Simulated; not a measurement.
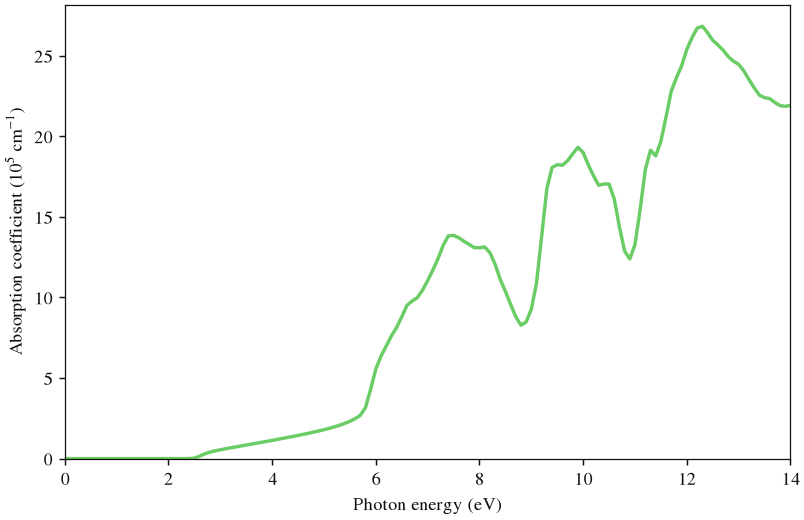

Optical absorption coefficient from interband transitions, 8×8×8 mesh, 0.1 eV broadening.

System: AlGa3N4, space group P-43m (No. 215), 8 atoms in the cell.

Space group P-43m (No. 215). a = 4.427 Å, b = 4.427 Å, c = 4.427 Å, α = 90.00°, β = 90.00°, γ = 90.00°
```tsv
atom	site	symmetry	x	y	z
Al	1a	-43m	0.0000	0.0000	0.0000
Ga	3c	-42.m	0.5000	0.5000	0.0000
N	4e	.3m	0.7548	0.7548	0.2452
```

Computed with an electronic-structure code: DFT LDA, scalar-relativistic, plane waves, PAW, no spin polarisation, 6×6×6 k mesh.

> Where does absorption set in?

The smallest direct gap is 2.56 eV; the absorption coefficient reaches a twentieth of its peak at about 4.4 eV, so absorption builds up slowly above the gap.

> Where are the main peaks of the absorption coefficient?

The most prominent peaks of the absorption coefficient lie at 7.5 eV (14), 9.9 eV (19) and 12.3 eV (27), heights in 10⁵ cm⁻¹.

> Does it absorb visible light at this level?

It absorbs visible light at this level: direct transitions start within the visible range (semilocal gaps are too small, so the true onset lies higher).

> Is the response isotropic?

All three diagonal components agree, so the response is isotropic.

Independent particles: no excitons or local fields.

Timing: the LDA single point behind this (8 atoms in its input) needed 54 s of wall time on 2 threads of virtual AMD Turin (Zen 5), with a peak memory of 1.1 GiB. Launch command: `dft run input.yaml --threads 2 --pin off --max-ram 6144MiB --backend cpu --events-out ev --progress --plain --runs-dir out`. The host was shared, so the time is rough. The program was a development build.
